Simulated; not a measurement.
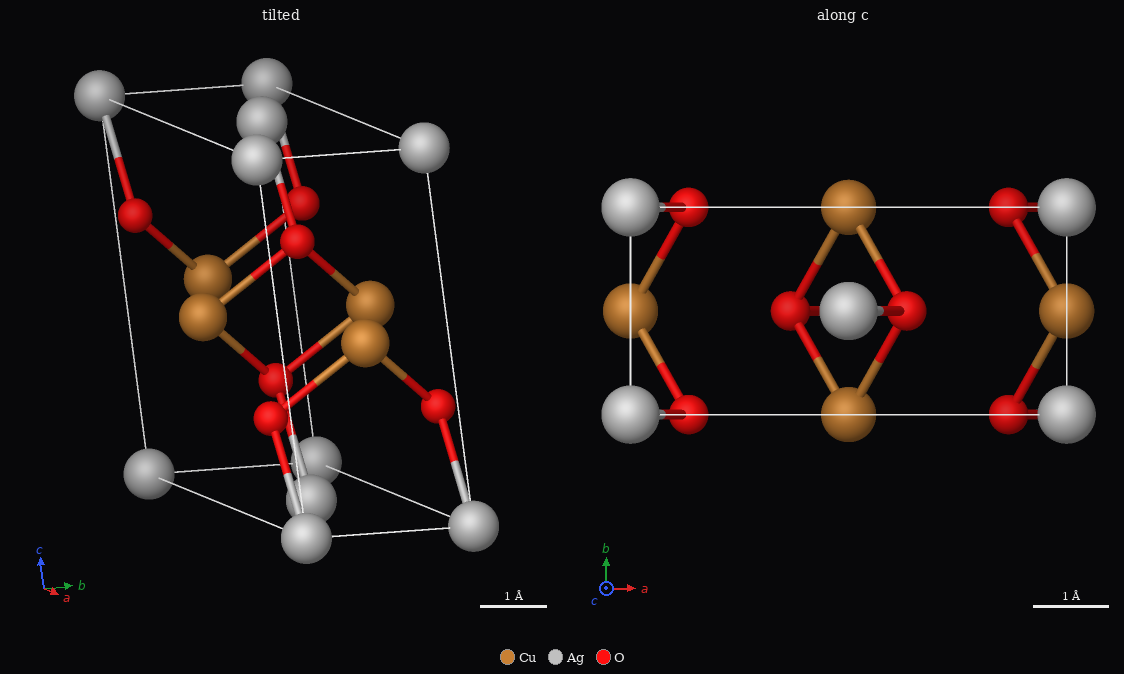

Shown here is a ball-and-stick view of the crystal, taken slightly off an axis and along the c axis. The parallelepiped is the conventional unit cell. Cell: a = 6.20 Å, b = 2.78 Å, c = 5.90 Å, α = 90.00°, β = 109.28°, γ = 90.00°.

The initial geometry was a structure as deposited in the Crystallography Open Database. Earlier steps of the study may have refined or changed the cell and positions. An electronic-structure calculation with the program was run on it.

Question: What can be read from this drawing?

Answer: Its composition is CuAgO2. Its lattice is base-centred monoclinic, its space group C2/m (No. 12). The cell comprises 2 formula units: 2 Cu, 2 Ag, 4 O. Counting atoms within bonding range gives coordination numbers of Cu 4, Ag 2 and O 3. Some metal-metal contacts may not be counted.

Computational set-up: unnamed code, DFT r2SCAN, scalar-relativistic, plane waves, PAW, a 500 eV plane-wave basis, k-points about 0.16 Å⁻¹ apart, Gaussian smearing of 0.1 eV, no spin polarisation.

Question: What is the electronic character?

Answer: No gap: in this calculation bands cross the Fermi level.

Question: How are the electrons shared out in a Bader analysis?

Answer: Cu +1.25 e; Ag +0.70 e; O -0.98 e.

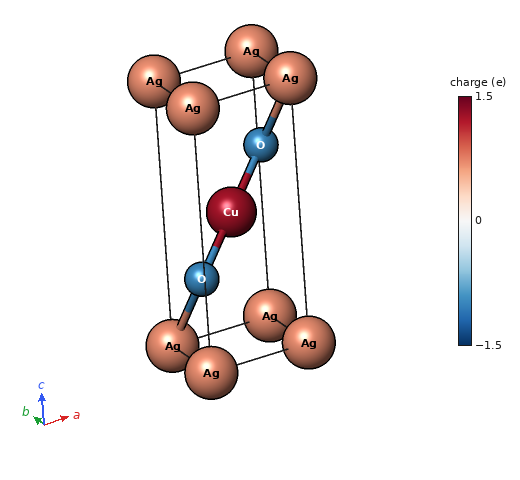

The atoms coloured by those charges. The run's cell of 4 atoms is drawn in a reduced setting, so axes and origin can differ from the first picture.

Question: Has the structure come to rest?

Answer: Yes. All forces vanish to within 0.01 eV/Å. The pressure is 0.0 GPa, close to zero.

The r2SCAN single point behind this (4 atoms in its input) took 5.7 min on one thread of Arm Neoverse V1. Launch command: `dft run input.yaml --threads 1 --pin off --max-ram 2560MiB --backend cpu --events-out ev --progress --plain --runs-dir out`. The host was shared with other jobs. The program was a development build.
